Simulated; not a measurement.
# Geometry relaxation of SrTiO3 (part 1 of 2)

- system: SrTiO3 (Pm-3m, 5 atoms in the cell)
- method: DFT PBEsol, scalar-relativistic, plane waves, PAW, no spin polarisation

The structure derives from a Materials Project entry. Figures and captions count atoms from 1; the log counts them from 0 in places.

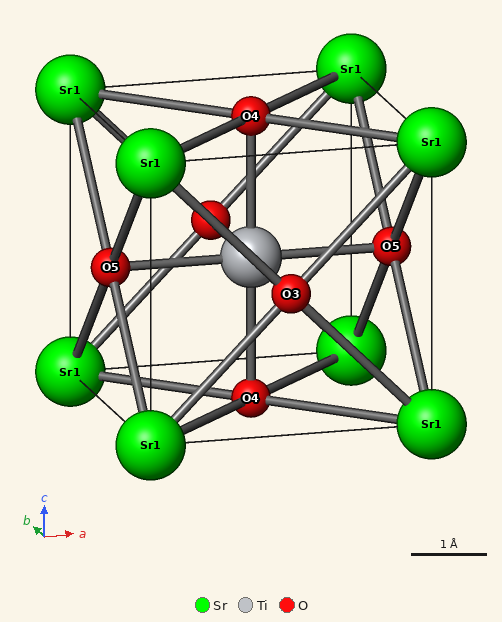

**Figure 1.** The starting structure (ball-and-stick view of the cell of the calculation, seen slightly off an axis; atoms are numbered from 1 in the order of the input). An atom can appear more than once, as a periodic image.

## Summary

- outcome: converged
- space group (tolerance 0.01 Å): Pm-3m (221)
- electrons treated: 40
- free energy: −7657.2423 eV
- Fermi energy: 10.929 eV
- gap on the k-point mesh: 1.85 eV
- pressure: 0.00 GPa
- final volume: 58.92 Å³
- largest force (length of the vector) at the end: under 0.001 eV/Å
- final cell: a = 3.891 Å, b = 3.891 Å, c = 3.891 Å, α = 90.00°, β = 90.00°, γ = 90.00°
- hardware: 8 threads of Arm Neoverse V2, 24 GiB of memory available, shared host
- wall time: 3.1 s (CPU time 16 s)
- peak memory: 0.4 GiB

## Input
```yaml
crystal:
  lattice:
    - [3.91270131, 0.0, 0.0]
    - [0.0, 3.91270131, 0.0]
    - [0.0, 0.0, 3.91270131]
  atoms:
    - { symbol: Sr, position: [0.0, 0.0, 0.0] }
    - { symbol: Ti, position: [0.5, 0.5, 0.5] }
    - { symbol: O, position: [0.5, 0.0, 0.5] }
    - { symbol: O, position: [0.5, 0.5, 0.0] }
    - { symbol: O, position: [0.0, 0.5, 0.5] }
basis:
  ecutwfc: 420
kpoints:
  mp_grid: { grid: [6, 6, 6] }
hamiltonian:
  xc: pbesol
scf:
  occupations: { method: gaussian, width: 0.02 }
output:
  forces: true
  stress: true
  eigenvalues: true
  write_density: true
  write_potential: true
  elf: true
  volumetric_format: npy
relax:
  adjacent_minimum: "off"
  f_tol: 0.005
  max_steps: 80
  cell: { stress_tol: 0.05 }
```

Launch command:
```bash
dft run input.yaml --threads 8 --pin off --max-ram 16384MiB --backend cpu --events-out ev --progress --plain --runs-dir out
```

## Output
```
Engine: dft, aarch64-unknown-linux-gnu
Pseudopotentials: kind: paw
Pseudopotential: Sr, paw, valence charge 10, recommended cutoff 420 eV (normal), Sr.paw
Pseudopotential: Ti, paw, valence charge 12, recommended cutoff 420 eV (normal), Ti.paw
Pseudopotential: O, paw, valence charge 6, recommended cutoff 420 eV (normal), O.paw
Functional definition: PBEsol
  exchange = pbesol_x
  correlation = pbesol_c
Crystal: 5 atoms, lattice volume = 59.900 Å³
Basis set: ecut = 420 eV, 1189 PW (Γ), exchange–correlation on 54×54×54 points (8 copies of the dense FFT grid, shifted against one another)
Bands: 25, of which v1, the nominal top of the filled ones, is band 20 counted from 1 (19 counted from 0)
Symmetry: 48 space group operations
Space group: Pm-3m (ITA 221), of the structure as read, at distance tolerance 3.9e-5 Å
k-points: 20 of 216
Non-local potential: Sr, projectors of the file, l = 0: 3, l = 1: 2, l = 2: 2
Non-local potential: Ti, projectors of the file, l = 0: 3, l = 1: 2, l = 2: 3, l = 3: 1
Non-local potential: O, projectors of the file, l = 0: 2, l = 1: 2, l = 2: 1
PAW form: soft (Blöchl's): semilocal exchange-correlation on the pseudo side does not see the compensation charge
PAW frozen core: Sr, regenerated for the run's functional, and the local potential with it (the file was generated under x = pbe(κ = 0.804, μ = 0.2195149727645171), c = pbe(β = 0.06672455060314922))
PAW frozen core: Ti, regenerated for the run's functional, and the local potential with it (the file was generated under x = pbe(κ = 0.804, μ = 0.2195149727645171), c = pbe(β = 0.06672455060314922))
PAW frozen core: O, regenerated for the run's functional, and the local potential with it (the file was generated under x = pbe(κ = 0.804, μ = 0.2195149727645171), c = pbe(β = 0.06672455060314922))
PAW one-centre angular grid: Sr, 110 points (default); XC on 64 Gauss nodes
PAW one-centre angular grid: Ti, 590 points (default); XC on 64 Gauss nodes
PAW one-centre angular grid: O, 110 points (default); XC on 64 Gauss nodes
Initial density: superposition of atomic densities (neutral atoms: chi_scale 0, normalization atom), corrected by the library's trained network
Initial wavefunctions: pseudopotential atomic-orbital guess
Functional: x = pbesol(κ = 0.804, μ = 0.12345679012345678), c = pbesol(β = 0.046)
SCF iter   1: F=—  HF=-7657.264113 eV  |F-HF|=—  |Δ(HF+E_count)|=         —  Δρ=1.69e-2  dr2=1.45e-1  ethr=1.77e-3  ⟨swp⟩=7.6  Hψ=2634  notcnv=0
preconditioner: auto → Resta (q_TF=auto, 2.551 Å⁻¹)  ε∞=5.7  [insulator: Δε(μ)=1.621 eV  Ē_g=12.138 eV  σ=0.020 eV  W_gap=1.00  n_scr=18 (ndim 8)  ℏωp=26.3 eV  f_vac=0.000  D(μ)=0.00/eV (n_scr^D=0)  ε∞_Penn≈5.7]
SCF iter   2: F=—  HF=-7657.235117 eV  |F-HF|=—  |Δ(HF+E_count)|=   2.90e-2  Δρ=4.30e-3  dr2=1.27e-2  ethr=3.63e-4  ⟨swp⟩=2.0  Hψ=879  notcnv=0  defer=19
SCF iter   3: F=—  HF=-7657.233165 eV  |F-HF|=—  |Δ(HF+E_count)|=   1.95e-3  Δρ=1.39e-3  dr2=1.28e-3  ethr=3.17e-5  ⟨swp⟩=2.0  Hψ=731  notcnv=0  defer=20
SCF iter   4: F=—  HF=-7657.232999 eV  |F-HF|=—  |Δ(HF+E_count)|=   1.66e-4  Δρ=1.29e-4  dr2=4.78e-6  ethr=3.20e-6  ⟨swp⟩=2.0  Hψ=724  notcnv=0  defer=20
SCF iter   5: F=—  HF=-7657.232769 eV  |F-HF|=—  |Δ(HF+E_count)|=   2.30e-4  Δρ=2.92e-5  dr2=3.90e-7  ethr=1.20e-8  ⟨swp⟩=2.0  Hψ=880  notcnv=0  defer=20
SCF iter   6: F=-7657.232769 eV  HF=-7657.232769 eV  |F-HF|=1.94e-8  |Δ(HF+E_count)|=   3.29e-7  Δρ=5.41e-6  dr2=1.84e-8  ethr=2.50e-10  ⟨swp⟩=14.4  Hψ=3916  notcnv=0
SCF 1 converged in 6 iterations: F = -7657.232769 eV  dr2 = 1.84e-8
  greatest PAW one-centre occupation: 0.999 electrons in one spin orbital (limit 2), on the Ti atom at site 1 (counted from 0), in its partial waves of l = 0
relax step   1: F+E_penalty+E_count = -7657.23276941 eV  Δ(F+E_penalty+E_count) = +0.000e0 eV  max|allowed force component| = 1.796e-29 eV/Å  Δτ_max = 0.0000 Å  P = -2.978 GPa  Ω = 59.900 Å³  (6 SCF iters, dr2 threshold 1.00e-7 eV, accepted)
Crystal: 5 atoms, lattice volume = 59.008 Å³
Initial density: handed on by an earlier stage of this run
Initial wavefunctions: those handed on with the density
iter 1 solved again at ethr=3.44e-6 eV; its pass at ethr=3.10e-3 eV (dr2=1.38e-3 eV) is discarded
SCF iter   1: F=—  HF=-7657.245772 eV  |F-HF|=—  |Δ(HF+E_count)|=         —  Δρ=1.86e-3  dr2=1.46e-3  ethr=3.44e-6  ⟨swp⟩=2.0  Hψ=2698  notcnv=0
preconditioner: auto → Resta (q_TF=auto, 2.557 Å⁻¹)  ε∞=5.6  [insulator: Δε(μ)=1.864 eV  Ē_g=12.329 eV  σ=0.020 eV  W_gap=1.00  n_scr=18 (ndim 8)  ℏωp=26.5 eV  f_vac=0.000  D(μ)=0.00/eV (n_scr^D=0)  ε∞_Penn≈5.6]
SCF iter   2: F=—  HF=-7657.245493 eV  |F-HF|=—  |Δ(HF+E_count)|=   2.78e-4  Δρ=5.81e-4  dr2=1.43e-4  ethr=3.44e-6  ⟨swp⟩=2.1  Hψ=790  notcnv=0
SCF iter   3: F=—  HF=-7657.245250 eV  |F-HF|=—  |Δ(HF+E_count)|=   2.43e-4  Δρ=1.91e-4  dr2=1.57e-5  ethr=3.57e-7  ⟨swp⟩=2.4  Hψ=737  notcnv=0
iter 4 did not close the SCF: its close was put off for the readings that it lacked (scf_convergence_deferred on its scf_iter line)
SCF iter   4: F=-7657.245254 eV  HF=-7657.245254 eV  |F-HF|=2.79e-7  |Δ(HF+E_count)|=   3.43e-6  Δρ=3.03e-5  dr2=3.84e-7  ethr=3.93e-8  ⟨swp⟩=2.4  Hψ=800  notcnv=0
iter 5 did not close the SCF: its close was put off for the readings that it lacked (scf_convergence_deferred on its scf_iter line)
SCF iter   5: F=-7657.245254 eV  HF=-7657.245254 eV  |F-HF|=6.50e-9  |Δ(HF+E_count)|=   3.31e-7  Δρ=5.42e-6  dr2=1.32e-8  ethr=9.60e-10  ⟨swp⟩=2.0  Hψ=724  notcnv=0
SCF iter   6: F=-7657.245254 eV  HF=-7657.245254 eV  |F-HF|=1.68e-10  |Δ(HF+E_count)|=   1.03e-8  Δρ=1.15e-6  dr2=1.02e-9  ethr=3.30e-11  ⟨swp⟩=6.2  Hψ=3201  notcnv=0
SCF 2 converged in 6 iterations: F = -7657.245254 eV  dr2 = 1.02e-9
relax step   2: F+E_penalty+E_count = -7657.24525396 eV  Δ(F+E_penalty+E_count) = -1.248e-2 eV  max|allowed force component| = 2.398e-29 eV/Å  Δτ_max = 0.0000 Å  P = -0.197 GPa  Ω = 59.008 Å³  energy of the carried Pulay correction = +3.542e-3 eV  (6 SCF iters, dr2 threshold 5.00e-7 eV, accepted)
Crystal: 5 atoms, lattice volume = 58.946 Å³
iter 1 solved again at ethr=2.41e-8 eV; its pass at ethr=3.10e-3 eV (dr2=9.65e-6 eV) is discarded
SCF iter   1: F=—  HF=-7657.245775 eV  |F-HF|=—  |Δ(HF+E_count)|=         —  Δρ=1.39e-4  dr2=8.22e-6  ethr=2.41e-8  ⟨swp⟩=2.1  Hψ=2574  notcnv=0
preconditioner: auto → Resta (q_TF=auto, 2.558 Å⁻¹)  ε∞=5.6  [insulator: Δε(μ)=1.851 eV  Ē_g=12.329 eV  σ=0.020 eV  W_gap=1.00  n_scr=18 (ndim 8)  ℏωp=26.5 eV  f_vac=0.000  D(μ)=0.00/eV (n_scr^D=0)  ε∞_Penn≈5.6]
SCF iter   2: F=—  HF=-7657.245540 eV  |F-HF|=—  |Δ(HF+E_count)|=   2.35e-4  Δρ=3.74e-5  dr2=5.78e-7  ethr=2.05e-8  ⟨swp⟩=2.0  Hψ=855  notcnv=0
iter 3 did not close the SCF: its close was put off for the readings that it lacked (scf_convergence_deferred on its scf_iter line)
SCF iter   3: F=-7657.245540 eV  HF=-7657.245540 eV  |F-HF|=7.57e-9  |Δ(HF+E_count)|=   1.32e-8  Δρ=1.38e-5  dr2=7.91e-8  ethr=1.44e-9  ⟨swp⟩=2.2  Hψ=751  notcnv=0
iter 4 did not close the SCF: its close was put off for the readings that it lacked (scf_convergence_deferred on its scf_iter line)
SCF iter   4: F=-7657.245540 eV  HF=-7657.245540 eV  |F-HF|=1.00e-9  |Δ(HF+E_count)|=   2.47e-8  Δρ=2.34e-6  dr2=1.53e-9  ethr=1.98e-10  ⟨swp⟩=2.5  Hψ=827  notcnv=0
iter 5 did not close the SCF: its close was put off for the readings that it lacked (scf_convergence_deferred on its scf_iter line)
SCF iter   5: F=-7657.245540 eV  HF=-7657.245540 eV  |F-HF|=7.91e-11  |Δ(HF+E_count)|=   1.18e-9  Δρ=4.32e-7  dr2=8.20e-11  ethr=3.82e-12  ⟨swp⟩=2.5  Hψ=853  notcnv=0
SCF iter   6: F=-7657.245540 eV  HF=-7657.245540 eV  |F-HF|=4.55e-12  |Δ(HF+E_count)|=  9.00e-11  Δρ=1.00e-7  dr2=6.89e-12  ethr=1.00e-12  ⟨swp⟩=5.4  Hψ=2482  notcnv=0
SCF 3 converged in 6 iterations: F = -7657.245540 eV  dr2 = 6.89e-12
relax step   3: F+E_penalty+E_count = -7657.24553980 eV  Δ(F+E_penalty+E_count) = -2.858e-4 eV  max|allowed force component| = 4.817e-29 eV/Å  Δτ_max = 0.0000 Å  P = +0.005 GPa  Ω = 58.946 Å³  energy of the carried Pulay correction = +3.791e-3 eV  (6 SCF iters, accepted)
Initial wavefunctions: pseudopotential atomic-orbital guess (no wavefunctions were taken with the density)
iter 1 solved again at ethr=4.11e-7 eV; its pass at ethr=3.10e-3 eV (dr2=1.64e-4 eV) is discarded
SCF iter   1: F=—  HF=-7657.242358 eV  |F-HF|=—  |Δ(HF+E_count)|=         —  Δρ=1.30e-4  dr2=1.48e-6  ethr=4.11e-7  ⟨swp⟩=3.7  Hψ=3972  notcnv=0
preconditioner: auto → Resta (q_TF=auto, 2.558 Å⁻¹)  ε∞=5.6  [insulator: Δε(μ)=1.850 eV  Ē_g=12.329 eV  σ=0.020 eV  W_gap=1.00  n_scr=18 (ndim 8)  ℏωp=26.5 eV  f_vac=0.000  D(μ)=0.00/eV (n_scr^D=0)  ε∞_Penn≈5.6]
SCF iter   2: F=—  HF=-7657.242131 eV  |F-HF|=—  |Δ(HF+E_count)|=   2.27e-4  Δρ=6.27e-5  dr2=3.05e-7  ethr=3.71e-9  ⟨swp⟩=2.1  Hψ=903  notcnv=0
SCF iter   3: F=—  HF=-7657.242131 eV  |F-HF|=—  |Δ(HF+E_count)|=   4.98e-7  Δρ=1.53e-5  dr2=2.01e-8  ethr=7.62e-10  ⟨swp⟩=2.5  Hψ=804  notcnv=0
SCF iter   4: F=—  HF=-7657.242131 eV  |F-HF|=—  |Δ(HF+E_count)|=   3.20e-8  Δρ=9.00e-7  dr2=2.75e-10  ethr=5.03e-11  ⟨swp⟩=2.0  Hψ=684  notcnv=0
iter 5 did not close the SCF: its close was put off for the readings that it lacked (scf_convergence_deferred on its scf_iter line)
SCF iter   5: F=-7657.242131 eV  HF=-7657.242131 eV  |F-HF|=1.00e-11  |Δ(HF+E_count)|=  3.00e-11  Δρ=1.72e-7  dr2=2.43e-11  ethr=1.00e-12  ⟨swp⟩=2.7  Hψ=825  notcnv=0
SCF iter   6: F=-7657.242131 eV  HF=-7657.242131 eV  |F-HF|=1.82e-12  |Δ(HF+E_count)|=  9.09e-13  Δρ=3.95e-8  dr2=9.58e-13  ethr=1.00e-12  ⟨swp⟩=5.0  Hψ=2423  notcnv=0
SCF 4 converged in 6 iterations: F = -7657.242131 eV  dr2 = 9.58e-13
relax step   4: F+E_penalty+E_count = -7657.24213121 eV  Δ(F+E_penalty+E_count) = +3.409e-3 eV  max|allowed force component| = 4.533e-29 eV/Å  Δτ_max = 0.0000 Å  P = -0.097 GPa  Ω = 58.946 Å³  stress off target by 9.71e-2 GPa  SCF on the basis re-selected at this cell (its energy is not comparable with the rows above)  (6 SCF iters)
basis re-selected at this cell: Δ(F+E_penalty+E_count) = +3.409e-3 eV, ΔP = -0.102 GPa vs the last step (what re-selecting the basis moved, of the pressure what is left beyond the Pulay correction that the steps carried, after the strain that the cell walked since its last selection, with what the two solves' SCF thresholds leave and, on support functions, any second-order correction that the steps lacked; it is no measure of the basis error at this ecutwfc). This SCF's stress stands 9.71e-2 GPa from its target on what of the cell is left free (relax.cell.stress_tol is 5.00e-2 GPa) and its largest allowed force component is 4.53e-29 eV/Å (relax.f_tol is 5.00e-3 eV/Å): not within both, so this SCF does not close the relaxation
Crystal: 5 atoms, lattice volume = 58.916 Å³
iter 1 solved again at ethr=6.31e-9 eV; its pass at ethr=3.10e-3 eV (dr2=2.52e-6 eV) is discarded
SCF iter   1: F=—  HF=-7657.242491 eV  |F-HF|=—  |Δ(HF+E_count)|=         —  Δρ=7.17e-5  dr2=2.20e-6  ethr=6.31e-9  ⟨swp⟩=2.4  Hψ=2562  notcnv=0
preconditioner: auto → Resta (q_TF=auto, 2.558 Å⁻¹)  ε∞=5.6  [insulator: Δε(μ)=1.851 eV  Ē_g=12.333 eV  σ=0.020 eV  W_gap=1.00  n_scr=18 (ndim 8)  ℏωp=26.5 eV  f_vac=0.000  D(μ)=0.00/eV (n_scr^D=0)  ε∞_Penn≈5.6]
SCF iter   2: F=—  HF=-7657.242260 eV  |F-HF|=—  |Δ(HF+E_count)|=   2.31e-4  Δρ=1.67e-5  dr2=1.10e-7  ethr=5.49e-9  ⟨swp⟩=2.0  Hψ=897  notcnv=0
iter 3 did not close the SCF: its close was put off for the readings that it lacked (scf_convergence_deferred on its scf_iter line)
SCF iter   3: F=-7657.242260 eV  HF=-7657.242260 eV  |F-HF|=3.10e-9  |Δ(HF+E_count)|=   8.15e-9  Δρ=6.89e-6  dr2=1.85e-8  ethr=2.75e-10  ⟨swp⟩=2.2  Hψ=752  notcnv=0
iter 4 did not close the SCF: its close was put off for the readings that it lacked (scf_convergence_deferred on its scf_iter line)
SCF iter   4: F=-7657.242260 eV  HF=-7657.242260 eV  |F-HF|=2.58e-10  |Δ(HF+E_count)|=   6.48e-9  Δρ=1.21e-6  dr2=4.17e-10  ethr=4.63e-11  ⟨swp⟩=2.2  Hψ=760  notcnv=0
iter 5 did not close the SCF: its close was put off for the readings that it lacked (scf_convergence_deferred on its scf_iter line)
SCF iter   5: F=-7657.242260 eV  HF=-7657.242260 eV  |F-HF|=2.46e-11  |Δ(HF+E_count)|=  2.87e-10  Δρ=3.25e-7  dr2=4.63e-11  ethr=1.04e-12  ⟨swp⟩=2.5  Hψ=804  notcnv=0
SCF iter   6: F=-7657.242260 eV  HF=-7657.242260 eV  |F-HF|=9.09e-13  |Δ(HF+E_count)|=  3.46e-11  Δρ=6.04e-8  dr2=2.87e-12  ethr=1.00e-12  ⟨swp⟩=5.2  Hψ=2407  notcnv=0
SCF 5 converged in 6 iterations: F = -7657.242260 eV  dr2 = 2.87e-12
relax step   5: F+E_penalty+E_count = -7657.24226018 eV  Δ(F+E_penalty+E_count) = -1.290e-4 eV  max|allowed force component| = 7.810e-30 eV/Å  Δτ_max = 0.0000 Å  P = -0.001 GPa  Ω = 58.916 Å³  energy of the carried Pulay correction = +1.198e-4 eV  (6 SCF iters, accepted)
iter 1 solved again at ethr=4.14e-7 eV; its pass at ethr=3.10e-3 eV (dr2=1.66e-4 eV) is discarded
SCF iter   1: F=—  HF=-7657.242489 eV  |F-HF|=—  |Δ(HF+E_count)|=         —  Δρ=1.35e-5  dr2=5.70e-8  ethr=4.14e-7  ⟨swp⟩=3.7  Hψ=3971  notcnv=0
eigensolver tolerance schedule: the retry pair's looser diagonalisation over-reported the residual by 2905.42 of it (diagonalisation noise at 0.63 of the residual, at the tolerance the schedule requests for it); recorded, not acted on — ethr = c·dr2/N_el stays at c = 1.0e-1
preconditioner: auto → Resta (q_TF=auto, 2.558 Å⁻¹)  ε∞=5.6  [insulator: Δε(μ)=1.851 eV  Ē_g=12.332 eV  σ=0.020 eV  W_gap=1.00  n_scr=18 (ndim 8)  ℏωp=26.5 eV  f_vac=0.000  D(μ)=0.00/eV (n_scr^D=0)  ε∞_Penn≈5.6]
SCF iter   2: F=—  HF=-7657.242260 eV  |F-HF|=—  |Δ(HF+E_count)|=   2.29e-4  Δρ=6.13e-6  dr2=9.00e-9  ethr=1.42e-10  ⟨swp⟩=4.0  Hψ=1363  notcnv=0
SCF iter   3: F=—  HF=-7657.242260 eV  |F-HF|=—  |Δ(HF+E_count)|=  1.37e-10  Δρ=4.15e-6  dr2=4.56e-9  ethr=2.25e-11  ⟨swp⟩=1.0  Hψ=500  notcnv=0
SCF iter   4: F=—  HF=-7657.242260 eV  |F-HF|=—  |Δ(HF+E_count)|=  1.09e-11  Δρ=2.50e-6  dr2=1.89e-9  ethr=1.14e-11  ⟨swp⟩=1.0  Hψ=500  notcnv=0
SCF iter   5: F=—  HF=-7657.242260 eV  |F-HF|=—  |Δ(HF+E_count)|=  2.09e-11  Δρ=1.95e-6  dr2=1.20e-9  ethr=4.73e-12  ⟨swp⟩=1.0  Hψ=500  notcnv=0
SCF iter   6: F=—  HF=-7657.242260 eV  |F-HF|=—  |Δ(HF+E_count)|=  1.55e-11  Δρ=1.71e-6  dr2=9.18e-10  ethr=2.99e-12  ⟨swp⟩=1.0  Hψ=500  notcnv=0
SCF iter   7: F=—  HF=-7657.242260 eV  |F-HF|=—  |Δ(HF+E_count)|=  3.09e-11  Δρ=9.50e-7  dr2=2.84e-10  ethr=2.30e-12  ⟨swp⟩=1.2  Hψ=505  notcnv=0
SCF iter   8: F=-7657.242260 eV  HF=-7657.242260 eV  |F-HF|=1.27e-11  |Δ(HF+E_count)|=  1.27e-11  Δρ=2.93e-7  dr2=2.75e-11  ethr=1.00e-12  ⟨swp⟩=5.2  Hψ=2391  notcnv=0
SCF 6 converged in 8 iterations: F = -7657.242260 eV  dr2 = 2.75e-11
relax step   6: F+E_penalty+E_count = -7657.24226018 eV  Δ(F+E_penalty+E_count) = +1.000e-11 eV  max|allowed force component| = 7.678e-30 eV/Å  Δτ_max = 0.0000 Å  P = -0.003 GPa  Ω = 58.916 Å³  stress off target by 2.58e-3 GPa  SCF on the basis re-selected at this cell (its energy is not comparable with the rows above)  (8 SCF iters)
```
